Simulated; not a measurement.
## Geometry relaxation, with input and output: SiO2 (part 1 of 2)

The run: geometry relaxation of SiO2 (Ama2, 12 atoms in the cell). Method and program: DFT LDA, scalar-relativistic, plane waves, PAW, no spin polarisation.

The structure derives from a Materials Project entry. It belongs to a series of runs on one base structure; here: cell and atoms relaxed tightly for response.

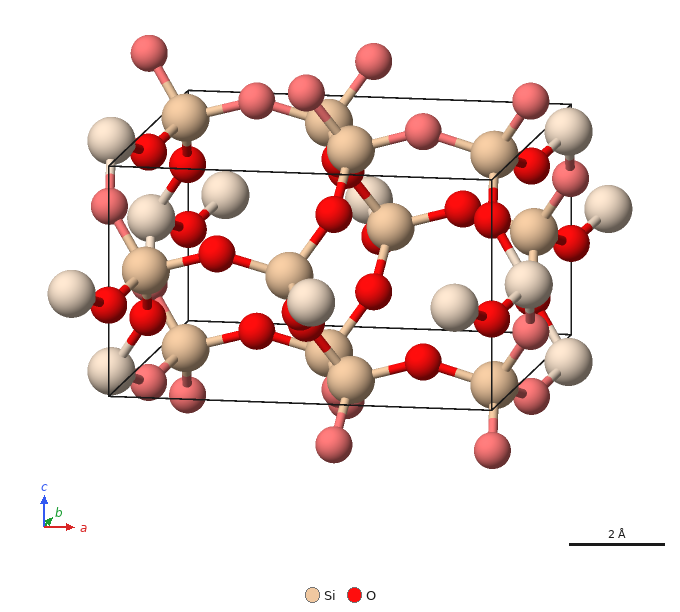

Fig. 1: The starting structure (ball-and-stick view of the cell 2 times as large as that of the calculation, set on its symmetry axes, seen slightly off an axis; neighbours outside the cell are drawn fainter). An atom can appear more than once, as a periodic image. Near neighbours in the periodic cell (some may lie outside the picture): Si has 4 O at 1.61 Å; O has 2 Si at 1.61 Å.

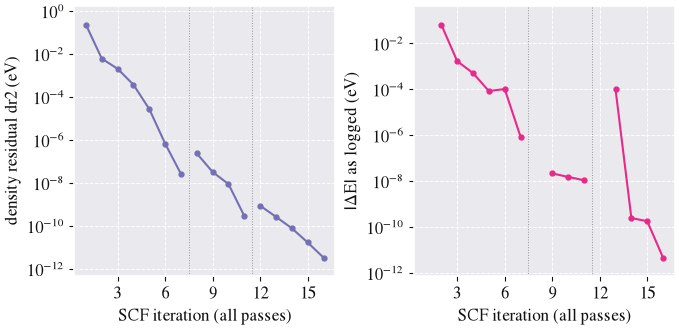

Fig. 2: Convergence of the self-consistent field: density residual dr2 and size of the energy change against the SCF iteration. The dotted lines part the SCF passes of the relaxation: geometry steps, rejected trials and re-solves on a re-selected basis. The passes take 7, 4 and 5 iterations.

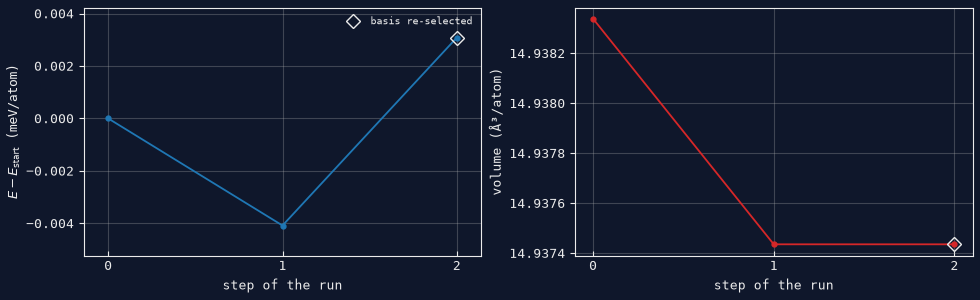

Fig. 3: Progress of the relaxation, step by step (the first geometry is step 0 here and step 1 in the log). No atom moves by more than 0.005 Å. The cell stays as it was. The space group stays Ama2 (No. 40). After 1 geometry step the energy has fallen by next to nothing (0.0 meV per atom). The largest force component goes from 0.00054 to 0.0007 eV/Å. The pressure goes from −0.01 to −0.01 GPa. A last SCF at the same geometry on a re-selected plane-wave basis shifts the energy by +0.0 meV per atom.

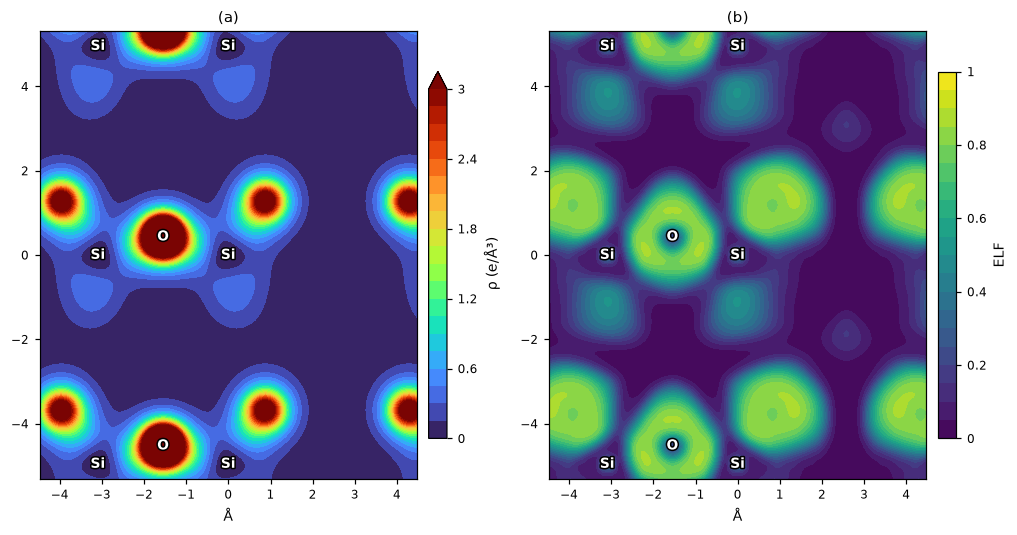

Fig. 4: (a) valence charge density (pseudo); (b) electron localisation function on the (010) plane of the conventional cell. The section cuts through Si and O sites. Away from the nuclei the density in this plane falls to 0.004 e/Å³ at its lowest. Core electrons are frozen (PAW), so the fields are smoothed inside the atomic spheres.

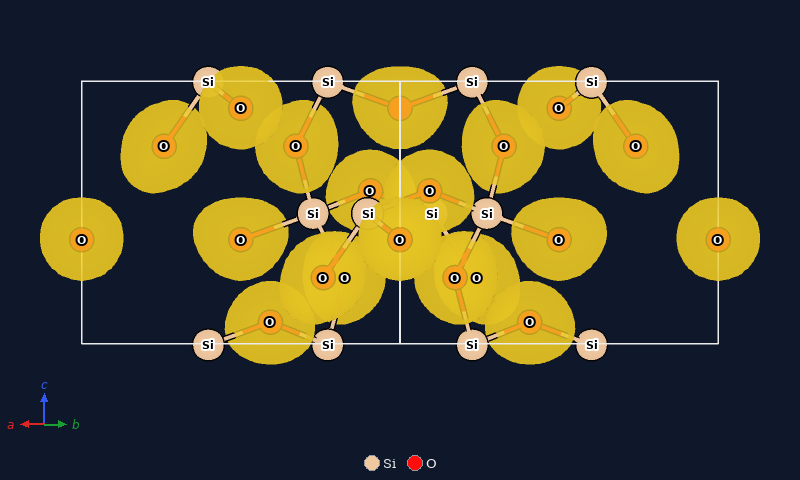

Fig. 5: Isosurface of the valence electron density at 0.8 e/Å³ (yellow), seen along [110]. Sticks mark near contacts. The outline is the cell set on symmetry axes. At this value the density breaks into separate islands; it holds about 65 % of the electrons treated as valence. On the grid the lowest density along these lines, outside the cores, is 1.1 e/Å³ (Si–O, 1.61 Å).

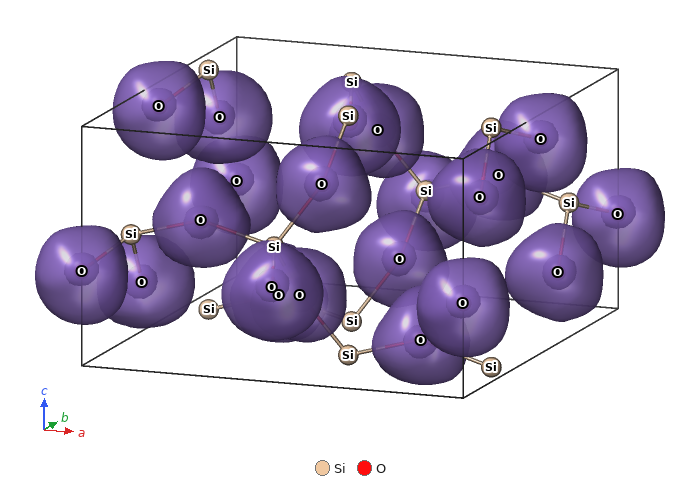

Fig. 6: Isosurface of the ELF at 0.65 (purple), seen slightly off an axis. Only the valence region is drawn (cores and ρ < 0.01 e/Å³ removed). Sticks mark near contacts. The outline is the cell set on symmetry axes.

The input that produced these results follows, with the program's output.

## Input
```yaml
crystal:
  lattice:
    - [8.2529899139, 0.0, 0.0]
    - [0.0, 4.3812862906, 2.4787945174]
    - [0.0, -4.3812862906, 2.4787945174]
  atoms:
    - { symbol: Si, position: [0.9373561881, 0.6690030012, 0.3399599509] }
    - { symbol: Si, position: [0.4373561881, 0.3399599509, 0.6690030012] }
    - { symbol: Si, position: [0.5626438119, 0.6690030012, 0.3399599509] }
    - { symbol: Si, position: [0.0626438119, 0.3399599509, 0.6690030012] }
    - { symbol: O, position: [0.0, 0.6037126458, 0.6037126458] }
    - { symbol: O, position: [0.5430863167, 0.0320744236, 0.4643070199] }
    - { symbol: O, position: [0.25, 0.2607983534, 0.5750925538] }
    - { symbol: O, position: [0.4569136833, 0.4643070199, 0.0320744236] }
    - { symbol: O, position: [0.75, 0.5750925538, 0.2607983534] }
    - { symbol: O, position: [0.0430863167, 0.4643070199, 0.0320744236] }
    - { symbol: O, position: [0.5, 0.6037126458, 0.6037126458] }
    - { symbol: O, position: [0.9569136833, 0.0320744236, 0.4643070199] }
basis:
  ecutwfc: 420
kpoints:
  mp_grid: { grid: [4, 6, 6] }
hamiltonian:
  xc: lda
scf:
  occupations: { method: fixed }
output:
  forces: true
  stress: true
  eigenvalues: true
  write_density: true
  write_potential: true
  elf: true
  volumetric_format: npy
relax:
  adjacent_minimum: "off"
  f_tol: 0.001
  max_steps: 60
  cell: { stress_tol: 0.01 }
```

Command:
```bash
dft run input.yaml --threads 4 --pin off --max-ram 12288MiB --backend cpu --events-out ev --progress --plain --runs-dir out
```

## Output
```
Engine: dft, x86_64-unknown-linux-gnu
Pseudopotentials: kind: paw
Pseudopotential: Si, paw, valence charge 4, recommended cutoff 420 eV (normal), Si.paw
Pseudopotential: O, paw, valence charge 6, recommended cutoff 420 eV (normal), O.paw
Functional definition: SPW92
  exchange = slater_x
  correlation = pw_c
Crystal: 12 atoms, lattice volume = 179.260 Å³
Basis set: ecut = 420 eV, 3505 PW (Γ)
Bands: 44, of which v1, the nominal top of the filled ones, is band 32 counted from 1 (31 counted from 0)
Symmetry: 4 space group operations
Space group: Ama2 (ITA 40), of the structure as read, at distance tolerance 5.6e-5 Å
k-points: 39 of 144 (time reversal used)
Non-local potential: Si, projectors of the file, l = 0: 2, l = 1: 2, l = 2: 2
Non-local potential: O, projectors of the file, l = 0: 2, l = 1: 2, l = 2: 1
PAW form: soft (Blöchl's): semilocal exchange-correlation on the pseudo side does not see the compensation charge
PAW frozen core: Si, regenerated for the run's functional, and the local potential with it (the file was generated under x = pbe(κ = 0.804, μ = 0.2195149727645171), c = pbe(β = 0.06672455060314922))
PAW frozen core: O, regenerated for the run's functional, and the local potential with it (the file was generated under x = pbe(κ = 0.804, μ = 0.2195149727645171), c = pbe(β = 0.06672455060314922))
PAW one-centre angular grid: Si, 110 points (default); XC on 64 Gauss nodes
PAW one-centre angular grid: O, 110 points (default); XC on 64 Gauss nodes
Initial density: superposition of atomic densities (neutral atoms: chi_scale 0, normalization atom), corrected by the library's trained network
Initial wavefunctions: pseudopotential atomic-orbital guess
Functional: x = slater, c = lda
SCF iter   1: F=—  HF=-6890.800471 eV  |F-HF|=—  |Δ(HF+E_count)|=         —  Δρ=1.18e-2  dr2=2.24e-1  ethr=1.77e-3  ⟨swp⟩=4.7  Hψ=7375  notcnv=0  defer=354
preconditioner: auto → Resta (q_TF=auto, 2.298 Å⁻¹)  ε∞=2.8  [insulator: Δε(μ)=5.463 eV  Ē_g=16.355 eV  n_scr=36 (ndim 8)  ℏωp=22.2 eV  f_vac=0.255  ε∞_Penn≈2.8]
SCF iter   2: F=—  HF=-6890.737388 eV  |F-HF|=—  |Δ(HF+E_count)|=   6.31e-2  Δρ=3.24e-3  dr2=5.94e-3  ethr=3.49e-4  ⟨swp⟩=2.1  Hψ=3030  notcnv=0  defer=388
SCF iter   3: F=—  HF=-6890.735745 eV  |F-HF|=—  |Δ(HF+E_count)|=   1.64e-3  Δρ=1.43e-3  dr2=2.01e-3  ethr=9.28e-6  ⟨swp⟩=2.6  Hψ=2676  notcnv=0  defer=390
SCF iter   4: F=—  HF=-6890.735250 eV  |F-HF|=—  |Δ(HF+E_count)|=   4.95e-4  Δρ=5.81e-4  dr2=3.63e-4  ethr=3.15e-6  ⟨swp⟩=1.0  Hψ=1518  notcnv=0  defer=388
SCF iter   5: F=—  HF=-6890.735168 eV  |F-HF|=—  |Δ(HF+E_count)|=   8.23e-5  Δρ=1.43e-4  dr2=2.67e-5  ethr=5.67e-7  ⟨swp⟩=2.0  Hψ=2391  notcnv=0  defer=377
SCF iter   6: F=—  HF=-6890.735067 eV  |F-HF|=—  |Δ(HF+E_count)|=   1.00e-4  Δρ=1.64e-5  dr2=6.63e-7  ethr=4.17e-8  ⟨swp⟩=2.0  Hψ=2301  notcnv=0  defer=261
SCF iter   7: F=-6890.735068 eV  HF=-6890.735068 eV  |F-HF|=7.44e-8  |Δ(HF+E_count)|=   8.42e-7  Δρ=3.18e-6  dr2=2.57e-8  ethr=1.56e-10  ⟨swp⟩=20.0  Hψ=15883  notcnv=0
SCF 1 converged in 7 iterations: F = -6890.735068 eV  dr2 = 2.57e-8
  greatest PAW one-centre occupation: 0.857 electrons in one spin orbital (limit 2), on the O atom at site 10 (counted from 0), in its partial waves of l = 0
relax step   1: F+E_penalty+E_count = -6890.73506833 eV  Δ(F+E_penalty+E_count) = +0.000e0 eV  max|allowed force component| = 5.387e-4 eV/Å  Δτ_max = 0.0000 Å  P = -0.013 GPa  Ω = 179.260 Å³  (7 SCF iters, dr2 threshold 1.00e-7 eV, accepted)
Crystal: 12 atoms, lattice volume = 179.249 Å³
Initial density: handed on by an earlier stage of this run
Initial wavefunctions: those handed on with the density
iter 1 solved again at ethr=4.07e-10 eV; its pass at ethr=3.10e-3 eV (dr2=2.60e-7 eV) is discarded
SCF iter   1: F=—  HF=-6890.735117 eV  |F-HF|=—  |Δ(HF+E_count)|=         —  Δρ=1.23e-5  dr2=2.31e-7  ethr=4.07e-10  ⟨swp⟩=2.0  Hψ=5928  notcnv=0
preconditioner: auto → Resta (q_TF=auto, 2.298 Å⁻¹)  ε∞=2.8  [insulator: Δε(μ)=5.628 eV  Ē_g=16.460 eV  n_scr=36 (ndim 8)  ℏωp=22.2 eV  f_vac=0.244  ε∞_Penn≈2.8]
SCF iter   2: F=—  HF=-6890.735117 eV  |F-HF|=—  |Δ(HF+E_count)|=   2.12e-8  Δρ=5.16e-6  dr2=3.17e-8  ethr=3.60e-10  ⟨swp⟩=2.0  Hψ=2449  notcnv=0
SCF iter   3: F=—  HF=-6890.735117 eV  |F-HF|=—  |Δ(HF+E_count)|=   1.49e-8  Δρ=2.25e-6  dr2=8.71e-9  ethr=4.95e-11  ⟨swp⟩=2.0  Hψ=2728  notcnv=0
SCF iter   4: F=-6890.735117 eV  HF=-6890.735117 eV  |F-HF|=6.94e-10  |Δ(HF+E_count)|=   1.07e-8  Δρ=3.24e-7  dr2=2.85e-10  ethr=1.00e-12  ⟨swp⟩=7.8  Hψ=11710  notcnv=0
SCF 2 converged in 4 iterations: F = -6890.735117 eV  dr2 = 2.85e-10
relax step   2: F+E_penalty+E_count = -6890.73511679 eV  Δ(F+E_penalty+E_count) = -4.846e-5 eV  max|allowed force component| = 7.010e-4 eV/Å  Δτ_max = 0.0001 Å  P = -0.006 GPa  Ω = 179.249 Å³  energy of the carried Pulay correction = +4.764e-5 eV  (4 SCF iters, dr2 threshold 4.28e-10 eV, accepted)
Initial wavefunctions: pseudopotential atomic-orbital guess (no wavefunctions were taken with the density)
iter 1 solved again at ethr=4.97e-8 eV; its pass at ethr=3.10e-3 eV (dr2=3.18e-5 eV) is discarded
```

The LDA cell relaxation behind this (12 atoms in its input) took 20 s of wall time on 4 threads of Intel Xeon Platinum 8259CL (Skylake/Cascade Lake), with a peak memory of 0.66 GiB. The host was shared with other jobs. The program was a development build.
